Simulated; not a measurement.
System: AlAs, space group F-43m (No. 216).

Input of the run:
```
crystal:
  lattice:
    - [0.0, 2.8304, 2.8304]
    - [2.8304, 0.0, 2.8304]
    - [2.8304, 2.8304, 0.0]
  atoms:
    - { symbol: As, position: [0.75, 0.75, 0.75] }
    - { symbol: Al, position: [0.0, 0.0, 0.0] }
hamiltonian:
  xc: pbesol
  pseudopotentials: { kind: paw }
kpoints:
  mp_grid: { grid: [7, 7, 7] }
scf:
  occupations: { method: fixed }
output:
  forces: true
  stress: true
elastic:
  mode: relaxed_ion
  stencil: two_point
```

Launched with:
```bash
dft run input.yaml --threads 2 --pin off --max-ram 5120MiB --backend cpu --events-out ev --progress --plain --runs-dir out
```

Computed with an electronic-structure code: plane-wave DFT, no spin polarisation; elastic constants in Voigt order on the axes of the given cell. Level: PBEsol.

k mesh 7×7×7; occupations fixed; potentials built-in PAW; wave cutoff 420 eV; density cutoff 1680 eV; program settings xc grid level 2, xc grid task forces.

What does the calculation give for the Young's modulus as a function of direction in the xy, xz and yz planes?

Over all directions E runs from 72 to 126 GPa, a ratio of 1.77. E is 72 GPa along x, y and z alike, and 126 GPa along the body diagonal x + y + z. The Hill averages are K = 75 GPa and G = 40 GPa; K/G = 1.87.

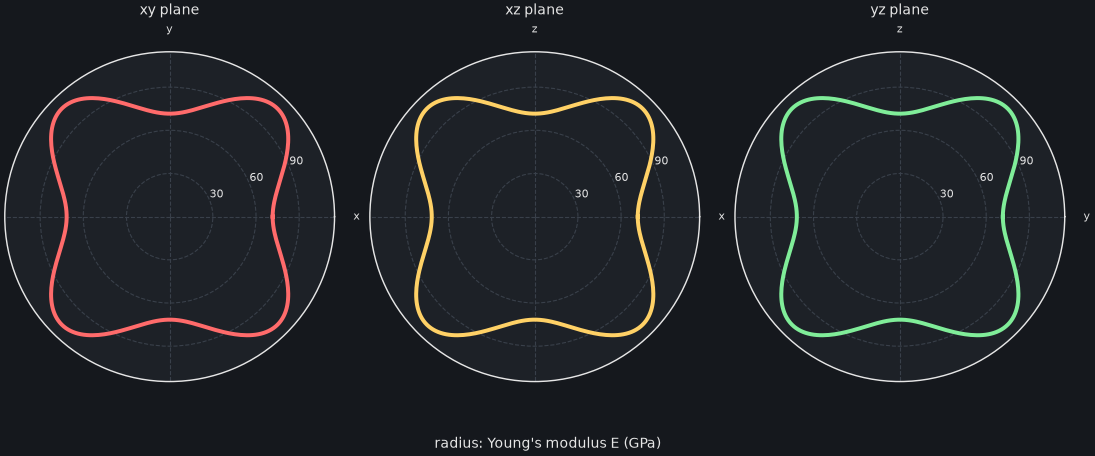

The PBEsol elastic-constant run behind this (2 atoms in its input) took 13 s on 2 threads of Arm Neoverse V2, with a peak memory of 0.36 GiB. The host was shared, so the time is rough. The program was a development build.
